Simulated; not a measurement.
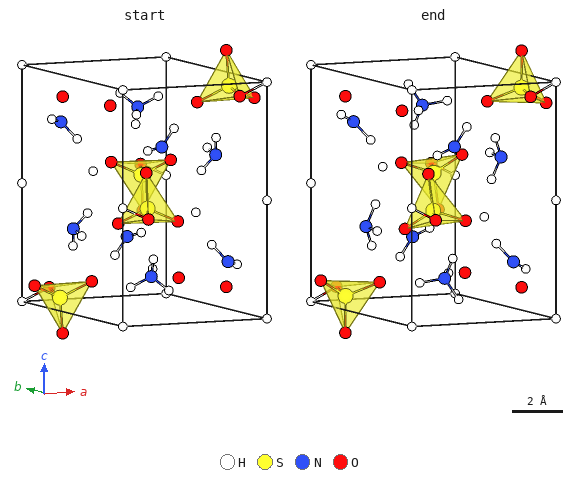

The structure of a crystal of H13S2N3O8 (set up in C2/c) before (left) and after (right) a relaxation, at one scale.

A polyhedral model of the reduced cell, seen from a free direction. Lengths and directions refer to the drawn axes.

Computed with DFT, PBE, plane-wave PAW, default files, scalar-relativistic. Settings: plane-wave cutoff 420 eV; k-point mesh 4 × 4 × 2; occupations fermi dirac; smearing width 0.02 eV; no spin polarisation; atoms relaxed in a fixed cell; force threshold 0.02 eV/Å; at most 60 steps.

What changed between the two?

The energy falls by 8.094 eV per cell of the calculation in 6 accepted moves (7 points after the start). The largest force component goes from 6.3 to 0.016 eV/Å. The line search rejected the trial step at point 5 of the run, counted from 0. The largest moves, 0.42 Å, are those of H atoms. Largest moves by element: H 0.42 Å, O 0.28 Å, N 0.20 Å, S 0.16 Å. The cell stays as it was. Among the contacts that change: H–N 0.891 → 1.029 Å, H–N 0.915 → 1.035 Å, H–N 0.941 → 1.042 Å, H–N 0.968 → 1.042 Å. Among the angles between lasting bonds that change: H–N–H 99.7° → 107.3°, H–N–H 116.4° → 109.6°, H–N–H 117.5° → 111.7°. The space group stays C2/c (No. 15).

Run time: the run behind this (52 atoms in its input) took 8.4 min (wall time) on one thread of Arm Neoverse V1. The command was `dft run input.yaml --threads 1 --pin off --max-ram 3072MiB --backend cpu --events-out ev --progress --plain --runs-dir out`. The host was shared, and the program was a development build.
